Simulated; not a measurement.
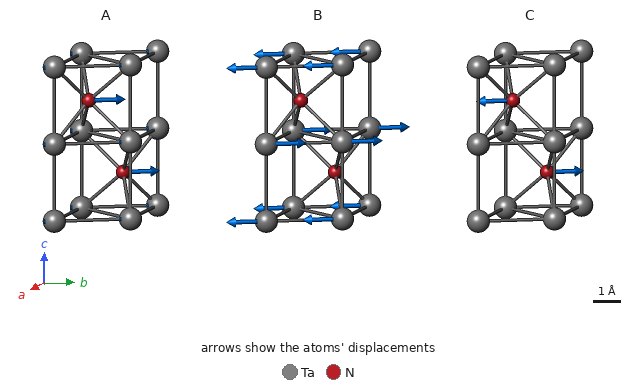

Modes of crystalline TaN relaxed at 18 GPa, space group P6₃/mmc (No. 194), at the zone centre (one member of each degenerate set). The blue arrows give the relative displacements of the atoms. A ball-and-stick model of the cell of the calculation, seen slightly off an axis.

Method: DFT PBE, scalar-relativistic, plane waves, PAW.

The frequencies depend somewhat on the k-mesh and the smearing.

Question: Which are infrared-active and which Raman-active?

Answer: A is E₁u, infrared-active by symmetry (445 cm⁻¹). B is E₂u, silent by symmetry (neither infrared- nor Raman-active) (153 cm⁻¹). C is E₂g, Raman-active by symmetry (526 cm⁻¹). The crystal has a centre of inversion, so no mode is both. In a metal the free carriers screen the infrared response.

Run time: the PBE phonon run behind this took 6 min of wall time on one thread of Intel Xeon Platinum 8259CL (Skylake/Cascade Lake), with a peak memory of 2.1 GiB. The host was shared, so the time is rough. The program was a development build.
